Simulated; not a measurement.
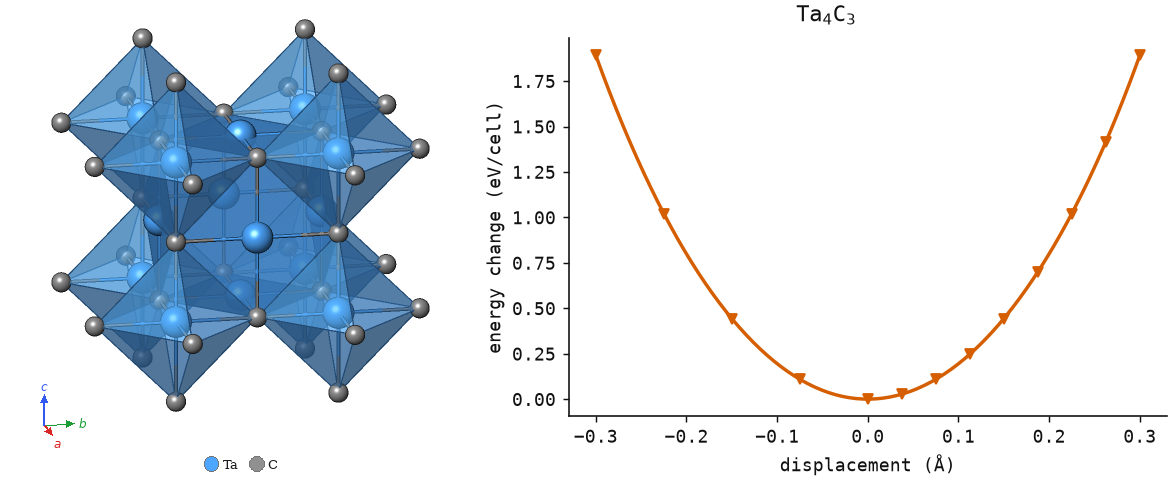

The picture above shows the energy change against displacement for Ta₄C₃, space group Pm-3m (No. 221). The cell is drawn beside the plot.

Structure:
```yaml
crystal:
  lattice:
    - [4.42479, 0.00000, 0.00000]
    - [0.00000, 4.42479, 0.00000]
    - [0.00000, 0.00000, 4.42479]
  atoms:
    - { symbol: Ta, position: [0.00000, 0.50000, 0.50000] }
    - { symbol: Ta, position: [0.50000, 0.00000, 0.50000] }
    - { symbol: Ta, position: [0.50000, 0.50000, 0.00000] }
    - { symbol: Ta, position: [0.00000, 0.00000, 0.00000] }
    - { symbol: C, position: [0.50000, 0.00000, 0.00000] }
    - { symbol: C, position: [0.00000, 0.50000, 0.00000] }
    - { symbol: C, position: [0.00000, 0.00000, 0.50000] }
```

Calculation: all atoms of one element of a crystal moved along a line, all else fixed, by plane-wave density functional theory with PAW datasets, free energies less that of the undisturbed cell, pressure positive in compression; scalar-relativistic. Level: r2SCAN, no spin polarisation.

- wave cutoff: 500 eV
- k mesh: 10×10×10
- occupations: Gaussian
- smearing width: 0.15 eV
- k shift: (0, 0, 0) (mesh steps)
- start: relaxed
- moved element: C
- direction: (0, 0, −1) (Cartesian unit vector)

The points at displacement −0.225, −0.075, 0.15 and 0.3 follow from computed ones by symmetry.

From this curve and the settings, what does the calculation give for the force along the direction (sum over moved atoms) and pressure at the same points?

The force along the direction (sum over moved atoms) falls from 13.9 eV/Å at displacement −0.3000 Å to −13.9 eV/Å at 0.3000 Å, and changes sign near 0.000 Å. The pressure goes from 11.0 GPa at displacement −0.3000 Å to 11.0 GPa at 0.3000 Å, not monotonically, with a low of 0.0 GPa at 0.0000 Å.

| displacement (Å) | force along the direction (sum over moved atoms) (eV/Å) | pressure (GPa) |
| --- | --- | --- |
| −0.3000 | 13.9 | 11.0 |
| −0.2250 | 9.5 | 6.1 |
| −0.1500 | 6.0 | 2.7 |
| −0.0750 | 2.9 | 0.7 |
| 0.0000 | 0.0 | 0.0 |
| 0.0375 | −1.5 | 0.2 |
| 0.0750 | −2.9 | 0.7 |
| 0.1125 | −4.4 | 1.5 |
| 0.1500 | −6.0 | 2.7 |
| 0.1875 | −7.7 | 4.2 |
| 0.2250 | −9.5 | 6.1 |
| 0.2625 | −11.5 | 8.3 |
| 0.3000 | −13.9 | 11.0 |

Time and hardware: 9 of the runs behind this (r2SCAN single point; inputs of 7 atoms) took 7.9 to 34 s of wall time each (median 27 s), on 2 threads of virtual AMD Turin (Zen 5). Launch command: `dft run input.yaml --threads 2 --pin off --max-ram 5120MiB --backend cpu --events-out ev --progress --plain --runs-dir out`. The hosts were shared, so the times are rough. The program was a development build.
